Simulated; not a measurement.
AlN: single-point calculation (part 1 of 2)

The run: single-point calculation of AlN (slab, 20 atoms in the cell). Method and program: DFT PBEsol, scalar-relativistic, plane waves, PAW, no spin polarisation.

The structure derives from an entry of the Crystallography Open Database. It belongs to a series of runs on one base structure; here: (1 0 1) slab cut from the bulk. Figures and captions count atoms from 1; the log counts them from 0 in places.

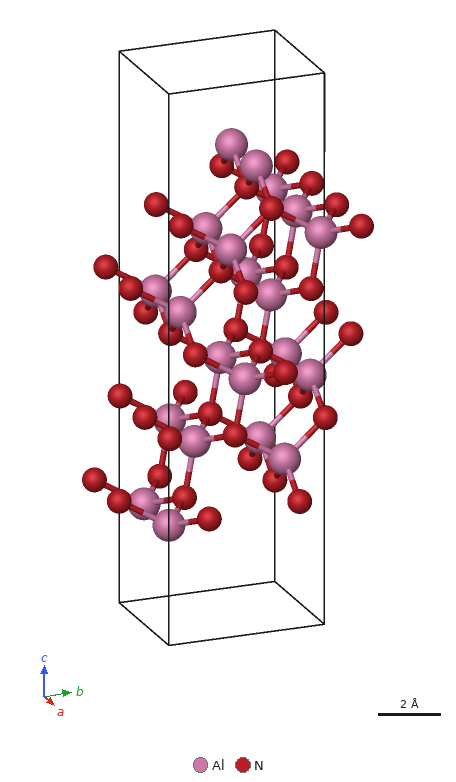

Fig. 1: The structure as given in the input (ball-and-stick view of the 2 × 1 repeat of the cell, with the vacuum cut short, seen slightly off an axis; bonded neighbours outside the cell are drawn too). An atom can appear more than once, as a periodic image.

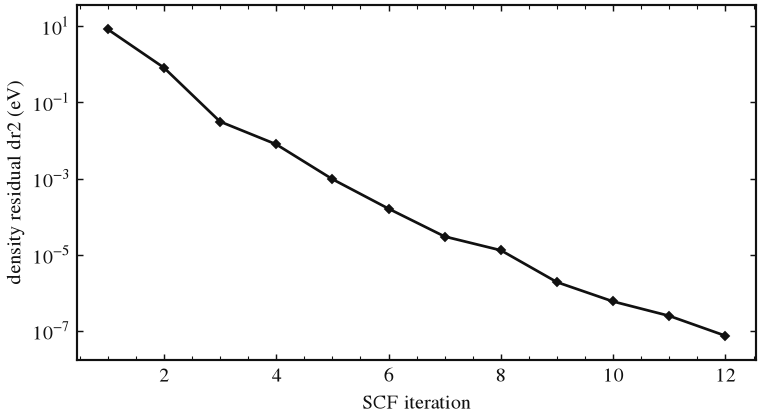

Fig. 2: Convergence of the self-consistent field: density residual dr2 against the SCF iteration. The residual falls at every step.

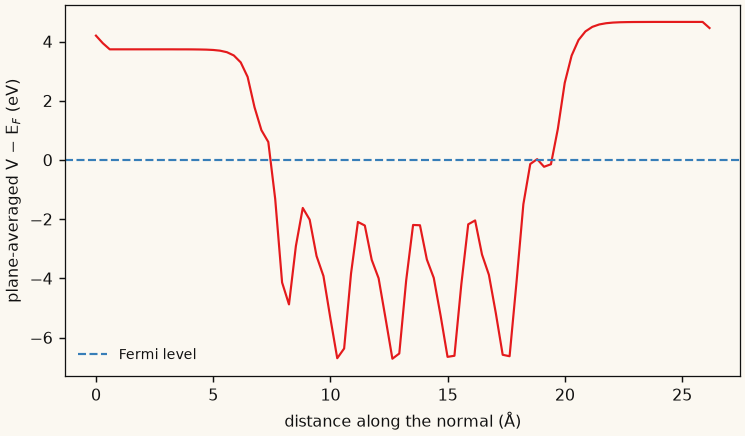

Fig. 3: Plane average of the electrostatic potential energy of an electron across the cell, from the Fermi level. The vacuum level lies 4.66 eV above the Fermi level on the upper side and 3.74 eV on the lower.

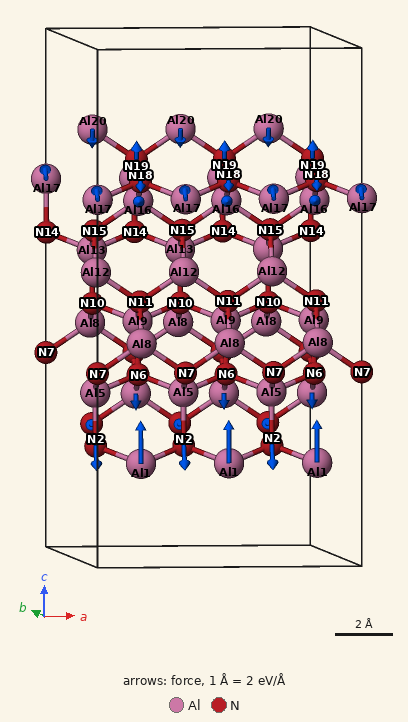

Fig. 4: Forces on the atoms as blue arrows (ball-and-stick view of the 3 × 1 repeat of the cell, with the vacuum cut short, seen slightly off an axis; atoms are numbered from 1 in the order of the input); the smallest are left out. The largest act on Al1 (3.07 eV/Å); N2 (2.24 eV/Å); Al17 (2.09 eV/Å); Al16 (1.59 eV/Å), among others. The geometry is not a stationary point of this energy.

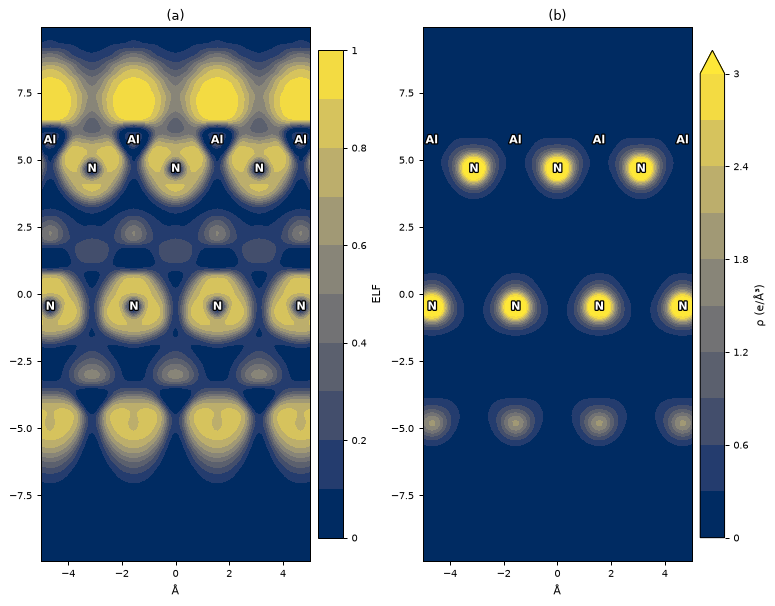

Fig. 5: (a) ELF; (b) valence pseudo-density on the (010) plane of the calculation cell, a cut from vacuum to vacuum. Atoms in the plane: N and Al. Al–N (1.89 Å): ρ is about 0.69 e/Å³ halfway; the ELF is about 0.85 at the midpoint. The density dies away to nearly zero in the vacuum. In a PAW calculation such maps are meaningful between the atoms, not at the nuclei.

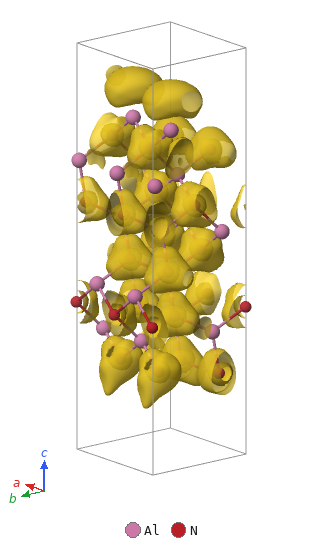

Fig. 6: Isosurface of the electron localisation function at 0.75 (yellow), seen at an oblique angle. Core shells and regions of very low density are left out. Sticks mark near contacts. Profiles from the grid: Al–N (1.89 Å): the ELF is about 0.85 at the midpoint.

The input that produced these results follows, with the program's output.

The input:
```yaml
crystal:
  lattice:
    - [3.1136926464, 0.0, 0.0]
    - [-1.5568463232, 5.6661937751, 0.0]
    - [0.0, 0.0, 26.4627517623]
  atoms:
    - { symbol: Al, position: [0.537163407, 0.0743268139, 0.2834172375] }
    - { symbol: "N", position: [0.1205540031, 0.2411080063, 0.3027140609] }
    - { symbol: "N", position: [0.3894273384, 0.7788546768, 0.3176508031] }
    - { symbol: Al, position: [0.8815300831, 0.7630601663, 0.3581009487] }
    - { symbol: Al, position: [0.1504034184, 0.3008068367, 0.3730376909] }
    - { symbol: "N", position: [0.7337940145, 0.4675880291, 0.3923345143] }
    - { symbol: "N", position: [0.0026673498, 0.0053346996, 0.4072712566] }
    - { symbol: Al, position: [0.4947700945, 0.9895401891, 0.4477214021] }
    - { symbol: Al, position: [0.7636434298, 0.5272868595, 0.4626581444] }
    - { symbol: "N", position: [0.347034026, 0.6940680519, 0.4819549678] }
    - { symbol: "N", position: [0.6159073612, 0.2318147224, 0.49689171] }
    - { symbol: Al, position: [0.1080101059, 0.2160202119, 0.5373418556] }
    - { symbol: Al, position: [0.3768834412, 0.7537668824, 0.5522785979] }
    - { symbol: "N", position: [0.9602740374, 0.9205480747, 0.5715754213] }
    - { symbol: "N", position: [0.2291473726, 0.4582947452, 0.5865121635] }
    - { symbol: Al, position: [0.7212501174, 0.4425002347, 0.6269623091] }
    - { symbol: Al, position: [0.9901234526, 0.9802469052, 0.6418990513] }
    - { symbol: "N", position: [0.5735140488, 0.1470280976, 0.6611958747] }
    - { symbol: "N", position: [0.842387384, 0.684774768, 0.676132617] }
    - { symbol: Al, position: [0.3344901288, 0.6689802575, 0.7165827625] }
basis:
  ecutwfc: 420
kpoints:
  mp_grid: { grid: [9, 5, 1] }
hamiltonian:
  xc: pbesol
scf:
  occupations: { method: gaussian, width: 0.05 }
output:
  forces: true
  stress: true
  eigenvalues: true
  write_density: true
  write_potential: true
  elf: true
  volumetric_format: npy
efield:
  axis: 3
  dipole_correction: true
  ramp_width: 0.04
```

Launched with:
```bash
dft run input.yaml --threads 2 --pin off --max-ram 5120MiB --backend cpu --events-out ev --progress --plain --runs-dir out
```

The program's output:
```
Warning: crystal.symmetry: narrowed to the stabiliser of the k-point mesh — unitary ops 2 → 1; excluded 1 operation that carries a point of the 9×5×1 mesh (shift [0, 0, 0]) off the mesh (the run samples exactly the mesh kpoints.mp_grid names, as under crystal.symmetry.detect: false, and its converged state has the mesh's symmetry, not the crystal's; ε∞, the Born charges and the force constants of a linear response (`dielectric:` by the response, `phonons.method: dfpt`) are averaged over those of the crystal's operations that the state keeps within a tolerance, where `mesh_tensors`, `unaveraged_element` or `gamma_mean_max_change_ev_ang2` stands beside them; a row that `dielectric.field_direction` solves alone is averaged likewise, with nothing beside; a Γ-centred mesh of equal divisions is mapped onto itself by every operation and keeps the whole group, as does a half-shifted one under kpoints.further_shifts: images)
Engine: dft, x86_64-unknown-linux-gnu
Pseudopotentials: kind: paw
Pseudopotential: Al, paw, valence charge 3, recommended cutoff 420 eV (normal), Al.paw
Pseudopotential: N, paw, valence charge 5, recommended cutoff 420 eV (normal), N.paw
Functional definition: PBEsol
  exchange = pbesol_x
  correlation = pbesol_c
Crystal: 20 atoms, lattice volume = 466.877 Å³
Basis set: ecut = 420 eV, 9123 PW (Γ), exchange–correlation on 48×80×360 points (8 copies of the dense FFT grid, shifted against one another)
Bands: 60, of which v1, the nominal top of the filled ones, is band 40 counted from 1 (39 counted from 0)
Symmetry: 1 space group operations
k-points: 23 of 45 (time reversal used)
Non-local potential: Al, projectors of the file, l = 0: 2, l = 1: 2, l = 2: 1
Non-local potential: N, projectors of the file, l = 0: 2, l = 1: 2, l = 2: 1
PAW form: soft (Blöchl's): semilocal exchange-correlation on the pseudo side does not see the compensation charge
PAW frozen core: Al, regenerated for the run's functional, and the local potential with it (the file was generated under x = pbe(κ = 0.804, μ = 0.2195149727645171), c = pbe(β = 0.06672455060314922))
PAW frozen core: N, regenerated for the run's functional, and the local potential with it (the file was generated under x = pbe(κ = 0.804, μ = 0.2195149727645171), c = pbe(β = 0.06672455060314922))
PAW one-centre angular grid: Al, 110 points (default); XC on 64 Gauss nodes
PAW one-centre angular grid: N, 110 points (default); XC on 64 Gauss nodes
Initial density: superposition of atomic densities (neutral atoms: chi_scale 0, normalization atom), corrected by the library's trained network
Initial wavefunctions: pseudopotential atomic-orbital guess
Functional: x = pbesol(κ = 0.804, μ = 0.12345679012345678), c = pbesol(β = 0.046)
```

Run time: the PBEsol single point behind this (20 atoms in its input) took 49 s (wall time) on 2 threads of Intel Xeon Platinum 8259CL (Skylake/Cascade Lake), with a peak memory of 1 GiB. The host was shared, so the time is rough. The program was a development build.
